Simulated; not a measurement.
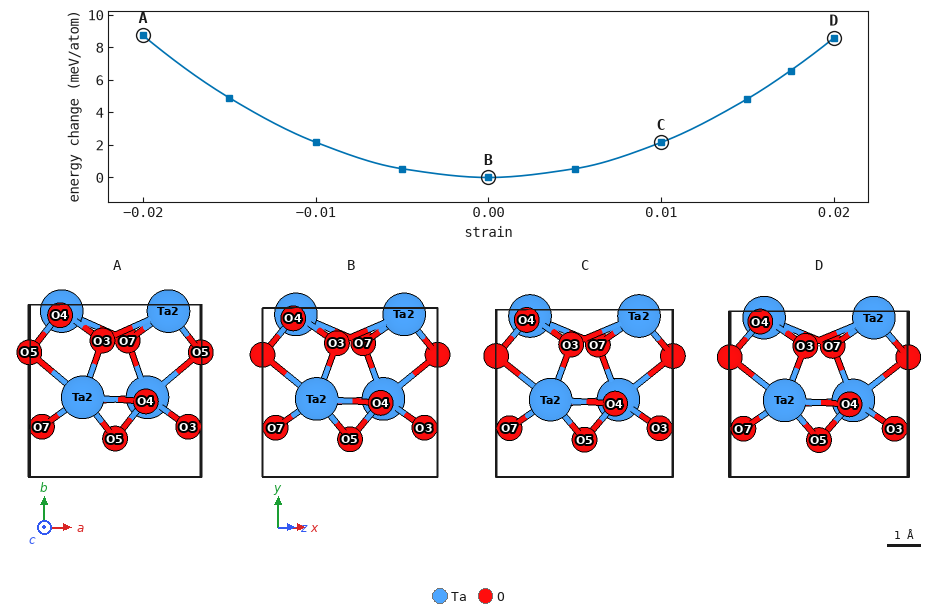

A scan of a crystal of Ta2O5 (C2): the cell is strained along x and oppositely along y, with the atoms kept at their fractional coordinates. x, y and z are the Cartesian axes of the input. The lettered frames are marked on the plot. The picture is a ball-and-stick view of the conventional cell (2 times the calculation's cell), seen along the c axis. Lengths and directions refer to the drawn axes.

All numbers below come from DFT r2SCAN, scalar-relativistic, plane waves, PAW. (plane-wave cutoff 500 eV; k-point mesh 6 × 6 × 6; occupations gaussian; smearing width 0.05 eV; no spin polarisation). Energies (free energies at the smearing named) are counted from the relaxed crystal.

> Describe the profile.

The lowest computed point lies at the strain 0.00 (0.0 meV/atom). At the ends of the scan the energy is 8.7 meV/atom (−0.02) and 8.6 meV/atom (0.02). The curvature at zero strain, (1/V) d²E/dε², is about 620 GPa; it is C₁₁ + C₂₂ − 2C₁₂ with clamped ions. The distortion keeps the space group C2. At the strain −0.02 the cell of the drawing goes a 6.028 → 5.908 Å, b 5.129 → 5.232 Å, c 5.768 → 5.742 Å, β 118.2° → 117.7°.

Timing: 9 of the runs behind this (r2SCAN single point; inputs of 7 atoms) took 7.6 to 7.8 s of wall time each (median 7.6 s), on 2 threads of Intel Xeon 6975P-C (Granite Rapids). Launch command: `dft run input.yaml --threads 2 --pin off --max-ram 5120MiB --backend cpu --events-out ev --progress --plain --runs-dir out`. The hosts were shared with other jobs. The program was a development build.
